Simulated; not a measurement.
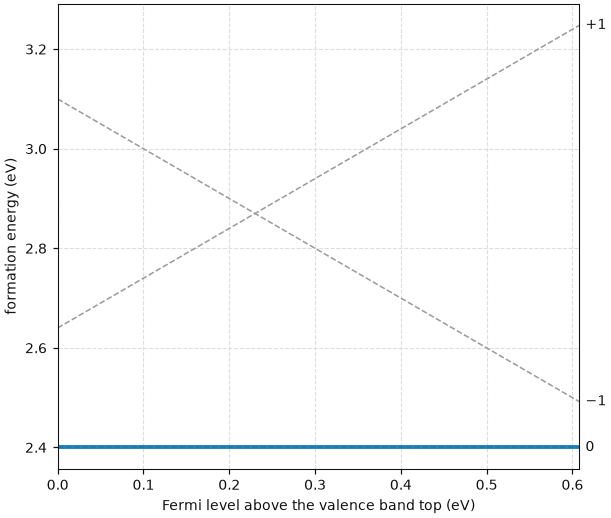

The picture above shows the formation energy of each charge state against the Fermi level for substitution (removed Si, added Hf) in Si. The thick line follows the lowest charge state; the axis spans the host's computed gap.

Structure:
```
CELL_PARAMETERS angstrom
0.00000 2.73500 2.73500
2.73500 0.00000 2.73500
2.73500 2.73500 0.00000
ATOMIC_POSITIONS crystal
Si 0.25000 0.25000 0.25000
Si 0.00000 0.00000 0.00000
```

Computed with an electronic-structure code: charge states of a point defect in a periodic supercell, each relaxed, energies over the elements' standard states with the Fermi level at the host's valence band top, point-charge and potential alignment terms added, no band filling term, levels over that top; plane waves with PAW datasets; energies extrapolated to zero smearing. Level: PBE, allowed.

- host atoms in supercell: 40
- wave cutoff: 420 eV
- k mesh: 2×2×2
- occupations: Gaussian
- smearing width: 0.01 eV
- k shift: (0, 0, 0) (mesh steps)
- start displacement: 0 Å
- defect kind: substitution
- removed element: Si
- added element: Hf
- defect place: (0.25, 0.25, 0.25) (fraction of the host cell vector)
- host gap: 0.608 eV
- static dielectric xx yy zz: (12.98, 12.98, 12.98)

Where do the charge transition levels lie?

Of the charges run, 0 is the lowest at every Fermi level in the gap, so no transition level between them lies inside it.

Which charge is stable in p-type, intrinsic and n-type conditions?

Of the charges run, the lowest is 0 at the valence band top, 0 at mid-gap and 0 at the conduction band bottom, 0.61 eV higher.

What is the formation energy at mid-gap?

With the Fermi level at mid-gap the formation energy is 2.4 eV against the elements' standard states.

Limits of the calculation: a crossing between the sampled k points may be missed; charged cell in a neutralising background; coarse k mesh; fractional moment from partly filled bands; narrow smearing for a metal; small supercell; symmetry that the supercell leaves at the site kept.

Wall times with 40 atoms in the input: PBE single point, 10 s; PBE relaxation (3 runs), 45 to 92 s each. They ran on 4 threads of Arm Neoverse V1. Launch command: `dft run input.yaml --threads 4 --pin off --max-ram 8192MiB --backend cpu --events-out ev --progress --plain --runs-dir out`. This isn't a like-for-like benchmark. The machines were shared with other jobs. The program was a development build.
